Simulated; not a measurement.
# Geometry relaxation, with input and output: CaF₂ (part 3 of 3)

The same run, continued: CaF₂ (slab, 24 atoms in the cell); DFT PBE, scalar-relativistic, plane waves, PAW, no spin polarisation; cutoff 420 eV, 2×3×1 k-mesh, Gaussian smearing of 0.05 eV. The structure derives from an entry of the Crystallography Open Database. The input holds or restrains some coordinates. It belongs to a series of runs on one base structure; here: clean slab, lower planes held.

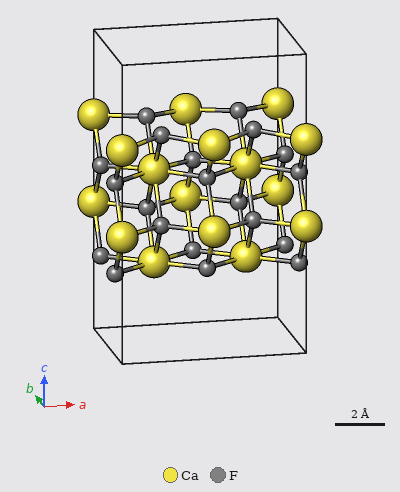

Figure 1. The geometry at step 5 of the log (ball-and-stick view of the cell of the calculation, with the vacuum cut short, seen slightly off an axis).

Output, continued
```
  k-point 2: bands = ["-40.3335", "-40.3335", "-39.9104", "-39.9104", "-39.5873", "-39.5873", "-39.3678", "-39.3678", "-23.7167", "-23.7167", "-23.4490", "-23.4490", "-23.1993", "-23.1993", "-22.8512", "-22.8512", "-22.8346", "-22.8346", "-22.7330", "-22.7330", "-22.3558", "-22.3558", "-22.2479", "-22.2479", "-21.3365", "-21.3365", "-21.0675", "-21.0675", "-20.9630", "-20.9630", "-20.9288", "-20.9288", "-20.7539", "-20.7539", "-20.6647", "-20.6647", "-20.4550", "-20.4550", "-20.3768", "-20.3768", "-20.3096", "-20.3096", "-20.1107", "-20.1107", "-20.0899", "-20.0899", "-20.0890", "-20.0890", "-5.7400", "-5.7400", "-5.4339", "-5.4339", "-5.4113", "-5.4113", "-5.2147", "-5.2147", "-5.1515", "-5.1515", "-5.0864", "-5.0864", "-4.7494", "-4.7494", "-4.6681", "-4.6681", "-4.6670", "-4.6670", "-4.5251", "-4.5251", "-4.3899", "-4.3899", "-4.3708", "-4.3708", "-4.0274", "-4.0274", "-4.0053", "-4.0053", "-3.8573", "-3.8573", "-3.8430", "-3.8430", "-3.6493", "-3.6493", "-3.6382", "-3.6382", "-3.6065", "-3.6065", "-3.5932", "-3.5932", "-3.4442", "-3.4442", "-3.3580", "-3.3580", "-2.8707", "-2.8707", "-2.8014", "-2.8014", "2.7880", "2.7880", "3.4519", "3.4519", "4.2469", "4.2469", "4.7169", "4.7169", "4.7562", "4.7562", "4.8240", "4.8240", "5.0667", "5.0667", "5.1617", "5.1617", "5.1693", "5.1693", "5.3991", "5.3991", "5.6590", "5.6590", "5.7334", "5.7334"]
  k-point 3: bands = ["-40.3335", "-40.3335", "-39.9102", "-39.9102", "-39.5874", "-39.5874", "-39.3679", "-39.3679", "-23.6463", "-23.6463", "-23.5124", "-23.5124", "-23.1194", "-23.1194", "-22.9522", "-22.9522", "-22.7735", "-22.7735", "-22.6504", "-22.6504", "-22.4590", "-22.4590", "-22.3800", "-22.3800", "-21.3123", "-21.3123", "-21.0835", "-21.0835", "-20.9125", "-20.9125", "-20.8870", "-20.8870", "-20.7528", "-20.7528", "-20.6022", "-20.6022", "-20.4496", "-20.4496", "-20.3615", "-20.3615", "-20.3079", "-20.3079", "-20.1476", "-20.1476", "-20.1166", "-20.1166", "-20.1134", "-20.1134", "-5.3960", "-5.3960", "-5.3512", "-5.3512", "-5.3368", "-5.3368", "-5.1606", "-5.1606", "-5.1439", "-5.1439", "-4.8270", "-4.8270", "-4.6493", "-4.6493", "-4.6184", "-4.6184", "-4.5216", "-4.5216", "-4.4468", "-4.4468", "-4.4250", "-4.4250", "-4.3310", "-4.3310", "-4.2526", "-4.2526", "-4.0308", "-4.0308", "-3.9436", "-3.9436", "-3.8658", "-3.8658", "-3.7882", "-3.7882", "-3.6899", "-3.6899", "-3.6295", "-3.6295", "-3.5701", "-3.5701", "-3.5104", "-3.5104", "-3.4829", "-3.4829", "-3.2850", "-3.2850", "-3.2182", "-3.2182", "3.1877", "3.1877", "3.8721", "3.8721", "4.4529", "4.4529", "4.7805", "4.7805", "4.8346", "4.8346", "4.8996", "4.8996", "5.0216", "5.0216", "5.2203", "5.2203", "5.5108", "5.5108", "5.5763", "5.5763", "5.6436", "5.6436", "5.7478", "5.7478"]
--- Relaxed structure (7 steps of the walk, 7 accepted, 0 SCFs on fresh bases) ---
  F+E_penalty+E_count = -27514.96789089 eV   max|allowed force component| = 1.092e-3 eV/Å
  atoms:
    - { symbol: Ca, position: [0.24999999999999997, 0.49999999999999994, 0.36622154319999994] }
    - { symbol: Ca, position: [0.7499999999999999, 0.49999999999999994, 0.36622154319999994] }
    - { symbol: F, position: [0.49999999999999994, 0.7499999999999998, 0.36622154319999994] }
    - { symbol: F, position: [0.0, 0.7499999999999998, 0.36622154319999994] }
    - { symbol: F, position: [0.49999999999999994, 0.24999999999999997, 0.36622154319999994] }
    - { symbol: F, position: [0.0, 0.24999999999999997, 0.36622154319999994] }
    - { symbol: Ca, position: [0.49999999999999994, 0.0, 0.45540718109999995] }
    - { symbol: Ca, position: [0.0, 0.0, 0.45540718109999995] }
    - { symbol: F, position: [0.7499999999999999, 0.24999999999999997, 0.45540718109999995] }
    - { symbol: F, position: [0.24999999999999997, 0.24999999999999997, 0.45540718109999995] }
    - { symbol: F, position: [0.7499999999999999, 0.7499999999999998, 0.45540718109999995] }
    - { symbol: F, position: [0.24999999999999997, 0.7499999999999998, 0.45540718109999995] }
    - { symbol: Ca, position: [0.7499999999999999, 0.49999999999999994, 0.5489178448785951] }
    - { symbol: Ca, position: [0.24999999999999997, 0.49999999999999994, 0.5489178448785951] }
    - { symbol: F, position: [9.267673824212169e-36, 0.7484951032823967, 0.544425373558942] }
    - { symbol: F, position: [0.49999999999999994, 0.7484951032823967, 0.544425373558942] }
    - { symbol: F, position: [-1.2356898432282891e-35, 0.251504896717603, 0.544425373558942] }
    - { symbol: F, position: [0.49999999999999994, 0.251504896717603, 0.544425373558942] }
    - { symbol: Ca, position: [0.0, -2.2368375490356214e-33, 0.6263907167034864] }
    - { symbol: Ca, position: [0.49999999999999994, -2.2368375490356214e-33, 0.6263907167034864] }
    - { symbol: F, position: [0.24999999999999997, 0.23691229594843002, 0.6344438807452963] }
    - { symbol: F, position: [0.7499999999999999, 0.23691229594843002, 0.6344438807452963] }
    - { symbol: F, position: [0.24999999999999997, 0.7630877040515696, 0.6344438807452963] }
    - { symbol: F, position: [0.7499999999999999, 0.7630877040515696, 0.6344438807452963] }
```

Trajectory as extended XYZ (Å, eV, eV/Å), 4 of the 7 frames kept, from step=1 to step=7
```
24
Lattice="7.7929 0.0000 0.0000 0.0000 5.5104 0.0000 0.0000 0.0000 21.8447" Properties=species:S:1:pos:R:3:forces:R:3 step=1 energy=-27514.61955
Ca    1.9482    2.7552    8.0000    0.0000   0.0000   1.3195
Ca    5.8447    2.7552    8.0000    0.0000   0.0000   1.3195
F     3.8965    4.1328    8.0000    0.0000  -0.5963  -0.3771
F     0.0000    4.1328    8.0000    0.0000  -0.5963  -0.3771
F     3.8965    1.3776    8.0000    0.0000   0.5963  -0.3771
F     0.0000    1.3776    8.0000    0.0000   0.5963  -0.3771
Ca    3.8965    0.0000    9.9482    0.0000   0.0000  -0.3896
Ca    0.0000    0.0000    9.9482    0.0000   0.0000  -0.3896
F     5.8447    1.3776    9.9482    0.0000   0.1314  -0.1261
F     1.9482    1.3776    9.9482    0.0000   0.1314  -0.1261
F     5.8447    4.1328    9.9482    0.0000  -0.1314  -0.1261
F     1.9482    4.1328    9.9482    0.0000  -0.1314  -0.1261
Ca    5.8447    2.7552   11.8965    0.0000   0.0000   0.3896
Ca    1.9482    2.7552   11.8965    0.0000   0.0000   0.3896
F     0.0000    4.1328   11.8965    0.0000   0.1314   0.1261
F     3.8965    4.1328   11.8965    0.0000   0.1314   0.1261
F     0.0000    1.3776   11.8965    0.0000  -0.1314   0.1261
F     3.8965    1.3776   11.8965    0.0000  -0.1314   0.1261
Ca    0.0000    0.0000   13.8447    0.0000   0.0000  -1.3195
Ca    3.8965    0.0000   13.8447    0.0000   0.0000  -1.3195
F     1.9482    1.3776   13.8447    0.0000  -0.5963   0.3771
F     5.8447    1.3776   13.8447    0.0000  -0.5963   0.3771
F     1.9482    4.1328   13.8447    0.0000   0.5963   0.3771
F     5.8447    4.1328   13.8447    0.0000   0.5963   0.3771
24
Lattice="7.7929 0.0000 0.0000 0.0000 5.5104 0.0000 0.0000 0.0000 21.8447" Properties=species:S:1:pos:R:3:forces:R:3 step=3 energy=-27514.96160
Ca    1.9482    2.7552    8.0000    0.0000   0.0000   1.3507
Ca    5.8447    2.7552    8.0000    0.0000   0.0000   1.3507
F     3.8965    4.1328    8.0000    0.0000  -0.5861  -0.3715
F     0.0000    4.1328    8.0000    0.0000  -0.5861  -0.3715
F     3.8965    1.3776    8.0000    0.0000   0.5861  -0.3715
F     0.0000    1.3776    8.0000    0.0000   0.5861  -0.3715
Ca    3.8965    0.0000    9.9482    0.0000   0.0000  -0.6816
Ca    0.0000    0.0000    9.9482    0.0000   0.0000  -0.6816
F     5.8447    1.3776    9.9482    0.0000   0.1373  -0.0082
F     1.9482    1.3776    9.9482    0.0000   0.1373  -0.0082
F     5.8447    4.1328    9.9482    0.0000  -0.1373  -0.0082
F     1.9482    4.1328    9.9482    0.0000  -0.1373  -0.0082
Ca    5.8447    2.7552   11.9674    0.0000   0.0000   0.1250
Ca    1.9482    2.7552   11.9674    0.0000   0.0000   0.1250
F     0.0000    4.1218   11.8772    0.0000   0.0289   0.0624
F     3.8965    4.1218   11.8772    0.0000   0.0289   0.0624
F     0.0000    1.3887   11.8772    0.0000  -0.0289   0.0624
F     3.8965    1.3887   11.8772    0.0000  -0.0289   0.0624
Ca    0.0000    0.0000   13.6851    0.0000   0.0000  -0.0465
Ca    3.8965    0.0000   13.6851    0.0000   0.0000  -0.0465
F     1.9482    1.2989   13.8618    0.0000   0.0598  -0.0566
F     5.8447    1.2989   13.8618    0.0000   0.0598  -0.0566
F     1.9482    4.2115   13.8618    0.0000  -0.0598  -0.0566
F     5.8447    4.2115   13.8618    0.0000  -0.0598  -0.0566
24
Lattice="7.7929 0.0000 0.0000 0.0000 5.5104 0.0000 0.0000 0.0000 21.8447" Properties=species:S:1:pos:R:3:forces:R:3 step=5 energy=-27514.96717
Ca    1.9482    2.7552    8.0000    0.0000   0.0000   1.3597
Ca    5.8447    2.7552    8.0000    0.0000   0.0000   1.3597
F     3.8965    4.1328    8.0000    0.0000  -0.5827  -0.3686
F     0.0000    4.1328    8.0000    0.0000  -0.5827  -0.3686
F     3.8965    1.3776    8.0000    0.0000   0.5827  -0.3686
F     0.0000    1.3776    8.0000    0.0000   0.5827  -0.3686
Ca    3.8965    0.0000    9.9482    0.0000   0.0000  -0.6622
Ca    0.0000    0.0000    9.9482    0.0000   0.0000  -0.6622
F     5.8447    1.3776    9.9482    0.0000   0.1340   0.0142
F     1.9482    1.3776    9.9482    0.0000   0.1340   0.0142
F     5.8447    4.1328    9.9482    0.0000  -0.1340   0.0142
F     1.9482    4.1328    9.9482    0.0000  -0.1340   0.0142
Ca    5.8447    2.7552   11.9835    0.0000   0.0000   0.0699
Ca    1.9482    2.7552   11.9835    0.0000   0.0000   0.0699
F     0.0000    4.1235   11.8930    0.0000   0.0040  -0.0387
F     3.8965    4.1235   11.8930    0.0000   0.0040  -0.0387
F     0.0000    1.3870   11.8930    0.0000  -0.0040  -0.0387
F     3.8965    1.3870   11.8930    0.0000  -0.0040  -0.0387
Ca    0.0000    0.0000   13.6785    0.0000   0.0000   0.0539
Ca    3.8965    0.0000   13.6785    0.0000   0.0000   0.0539
F     1.9482    1.3059   13.8570    0.0000  -0.0013  -0.0176
F     5.8447    1.3059   13.8570    0.0000  -0.0013  -0.0176
F     1.9482    4.2045   13.8570    0.0000   0.0013  -0.0176
F     5.8447    4.2045   13.8570    0.0000   0.0013  -0.0176
24
Lattice="7.7929 0.0000 0.0000 0.0000 5.5104 0.0000 0.0000 0.0000 21.8447" Properties=species:S:1:pos:R:3:forces:R:3 step=7 energy=-27514.96789
Ca    1.9482    2.7552    8.0000    0.0000   0.0000   1.3622
Ca    5.8447    2.7552    8.0000    0.0000   0.0000   1.3622
F     3.8965    4.1328    8.0000    0.0000  -0.5821  -0.3681
F     0.0000    4.1328    8.0000    0.0000  -0.5821  -0.3681
F     3.8965    1.3776    8.0000    0.0000   0.5821  -0.3681
F     0.0000    1.3776    8.0000    0.0000   0.5821  -0.3681
Ca    3.8965    0.0000    9.9482    0.0000   0.0000  -0.6768
Ca    0.0000    0.0000    9.9482    0.0000   0.0000  -0.6768
F     5.8447    1.3776    9.9482    0.0000   0.1360   0.0259
F     1.9482    1.3776    9.9482    0.0000   0.1360   0.0259
F     5.8447    4.1328    9.9482    0.0000  -0.1360   0.0259
F     1.9482    4.1328    9.9482    0.0000  -0.1360   0.0259
Ca    5.8447    2.7552   11.9909    0.0000   0.0000   0.0008
Ca    1.9482    2.7552   11.9909    0.0000   0.0000   0.0008
F     0.0000    4.1245   11.8928    0.0000   0.0011  -0.0004
F     3.8965    4.1245   11.8928    0.0000   0.0011  -0.0004
F     0.0000    1.3859   11.8928    0.0000  -0.0011  -0.0004
F     3.8965    1.3859   11.8928    0.0000  -0.0011  -0.0004
Ca    0.0000    0.0000   13.6833    0.0000   0.0000  -0.0003
Ca    3.8965    0.0000   13.6833    0.0000   0.0000  -0.0003
F     1.9482    1.3055   13.8592    0.0000  -0.0003  -0.0003
F     5.8447    1.3055   13.8592    0.0000  -0.0003  -0.0003
F     1.9482    4.2049   13.8592    0.0000   0.0003  -0.0003
F     5.8447    4.2049   13.8592    0.0000   0.0003  -0.0003
```

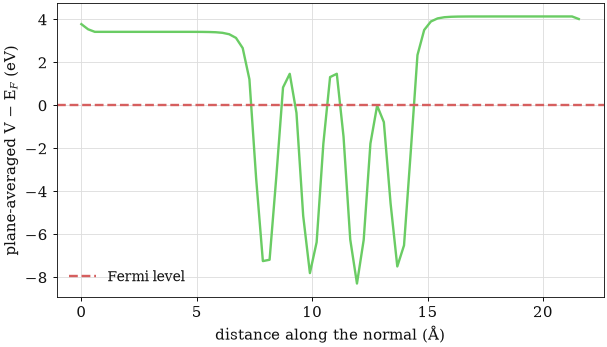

Figure 2. Plane average of the electrostatic potential energy of an electron across the cell, from the Fermi level. The vacuum level lies 4.14 eV above the Fermi level on the upper side and 3.43 eV on the lower.

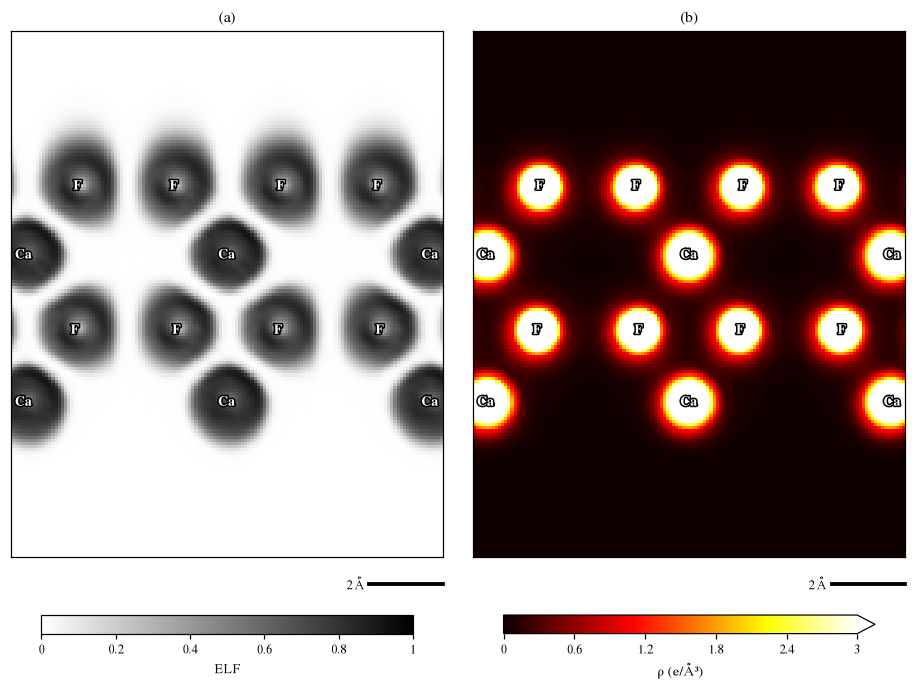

Figure 3. (a) electron localisation function; (b) valence pseudo-density on the (100) plane of the calculation cell, a cut from vacuum to vacuum. Ca–F (2.36 Å): the density is about 0.23 e/Å³ at the midpoint; the ELF is about 0.05 at the midpoint, which marks a largely ionic contact. The density dies away to nearly zero in the vacuum. The strong features right at Ca lie inside the PAW spheres (semicore, d or f shells) and say nothing about bonding. The plotted fields are those of the smooth pseudo-waves, so they aren't physical inside the PAW spheres.

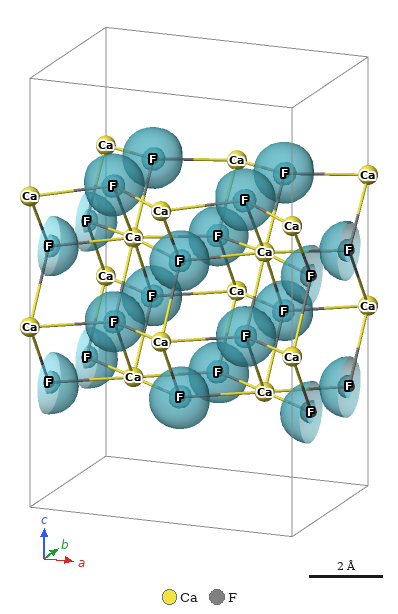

Figure 4. Isosurface of the electron localisation function at 0.7 (cyan), seen slightly off an axis. Only the valence region is drawn (cores and ρ < 0.01 e/Å³ removed). Sticks mark near contacts. Along the contacts the grid gives the following. Ca–F (2.26 Å): the ELF peaks at about 0.80 in the valence shell of F, 0.6 Å from its nucleus, and drops to about 0.10 between the two atoms (a largely ionic contact). Ca–F (2.35 Å): the ELF is about 0.05 at the midpoint (a closed-shell, largely ionic contact).

The run was set up as follows.

Input
```yaml
crystal:
  lattice:
    - [7.7929342664, 0.0, 0.0]
    - [0.0, 5.5104366651, 0.0]
    - [0.0, 0.0, 21.8447006998]
  atoms:
    - { symbol: Ca, position: [0.25, 0.5, 0.3662215432] }
    - { symbol: Ca, position: [0.75, 0.5, 0.3662215432] }
    - { symbol: F, position: [0.5, 0.75, 0.3662215432] }
    - { symbol: F, position: [0.0, 0.75, 0.3662215432] }
    - { symbol: F, position: [0.5, 0.25, 0.3662215432] }
    - { symbol: F, position: [0.0, 0.25, 0.3662215432] }
    - { symbol: Ca, position: [0.5, 0.0, 0.4554071811] }
    - { symbol: Ca, position: [0.0, 0.0, 0.4554071811] }
    - { symbol: F, position: [0.75, 0.25, 0.4554071811] }
    - { symbol: F, position: [0.25, 0.25, 0.4554071811] }
    - { symbol: F, position: [0.75, 0.75, 0.4554071811] }
    - { symbol: F, position: [0.25, 0.75, 0.4554071811] }
    - { symbol: Ca, position: [0.75, 0.5, 0.5445928189] }
    - { symbol: Ca, position: [0.25, 0.5, 0.5445928189] }
    - { symbol: F, position: [0.0, 0.75, 0.5445928189] }
    - { symbol: F, position: [0.5, 0.75, 0.5445928189] }
    - { symbol: F, position: [0.0, 0.25, 0.5445928189] }
    - { symbol: F, position: [0.5, 0.25, 0.5445928189] }
    - { symbol: Ca, position: [0.0, 0.0, 0.6337784568] }
    - { symbol: Ca, position: [0.5, 0.0, 0.6337784568] }
    - { symbol: F, position: [0.25, 0.25, 0.6337784568] }
    - { symbol: F, position: [0.75, 0.25, 0.6337784568] }
    - { symbol: F, position: [0.25, 0.75, 0.6337784568] }
    - { symbol: F, position: [0.75, 0.75, 0.6337784568] }
basis:
  ecutwfc: 420
kpoints:
  mp_grid: { grid: [2, 3, 1] }
hamiltonian:
  xc: pbe
scf:
  occupations: { method: gaussian, width: 0.05 }
output:
  forces: true
  eigenvalues: true
  write_density: true
  write_potential: true
  elf: true
  volumetric_format: npy
relax:
  adjacent_minimum: "off"
  f_tol: 0.03
  max_steps: 70
  constraints: [{ sites: [0, 1, 2, 3, 4, 5, 6, 7, 8, 9, 10, 11] }]
efield:
  axis: 3
  dipole_correction: true
  ramp_width: 0.04
```

Command:
```bash
dft run input.yaml --threads 4 --pin off --max-ram 12288MiB --backend cpu --events-out ev --progress --plain --runs-dir out
```

Summary

- outcome: converged under the restraints of the input
- electrons treated: 192
- free energy: −27514.9679 eV
- vacuum level above the Fermi level, top face: 4.14 eV
- vacuum level above the Fermi level, bottom face: 3.43 eV
- Fermi energy: −0.274 eV
- gap on the k-point mesh: 4.98 eV
- final volume: 938.07 Å³
- vacuum level above the Fermi level (upper face): 4.14 eV
- largest force (length of the vector) at the end, held atoms and coordinates included: 1.362 eV/Å
- hardware: 4 threads of AMD EPYC (Zen 5), 16 GiB of memory available, shared host
- wall time: 30 s (CPU time 96 s)
- peak memory: 1.9 GiB

Remarks

Warnings of the run: the exchange-correlation potential is rough where the density is thin.
